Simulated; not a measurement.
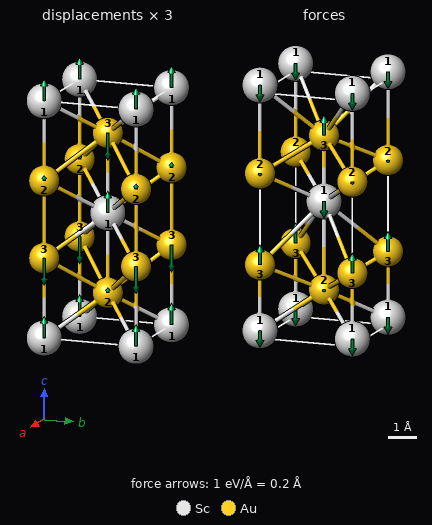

Left: a symmetric starting cell of ScAu$_{2}$, with green arrows for the displacements applied to it (without the part that the change of the cell carries along). Right: the displaced structure with the computed forces. Besides, the cell is strained by +3.5 % along c and +0.5 % across it (volume +4.7 %). Style: ball-and-stick. Shown: the conventional cell (2 times the calculation's cell), slightly off an axis. Lengths and directions refer to the drawn axes.

Method: DFT PBE, scalar-relativistic, plane waves, PAW. Set-up: plane-wave cutoff 420 eV; k-point mesh 14 × 14 × 14; occupations gaussian; smearing width 0.1 eV; no spin polarisation.

Q: Describe the distortion and the response.

A: Atoms are displaced by up to 0.35 Å (root mean square over those that move 0.26 Å) relative to the cell: Au3 0.35 Å along −c, Sc1 0.28 Å along +c. No relaxation follows. The starting cell wasn't computed here and needn't be at equilibrium, so the pressure needn't be due to the change alone. Among the bonded contacts that change: Au–Sc 2.957 → 2.439 to 3.269 Å, Au–Au 2.863 → 3.380 Å, Au–Sc 2.886 → 2.824 to 3.283 Å, Au–Au 2.934 → 2.776 Å. The space group (tolerance 0.01 Å) goes from I4/mmm (No. 139) to I4mm (No. 107). The pressure is 7.2 GPa (not all of it need come from the change, since the unchanged cell can be under pressure at this level too). The principal stresses (compression positive) are 10.1 GPa along c and 5.7 GPa across it. The largest force is 3.8 eV/Å, on Au3, along +c. The forces point straight back along the displacements (cosine −1.00).

The PBE single point behind this (3 atoms in its input) took 56 s (wall time) on one thread (processor not recorded). Launch command: `dft run input.yaml --threads 1 --pin off --max-ram 1331MiB --backend cpu --events-out ev --progress --plain --runs-dir out`. The program was a development build.
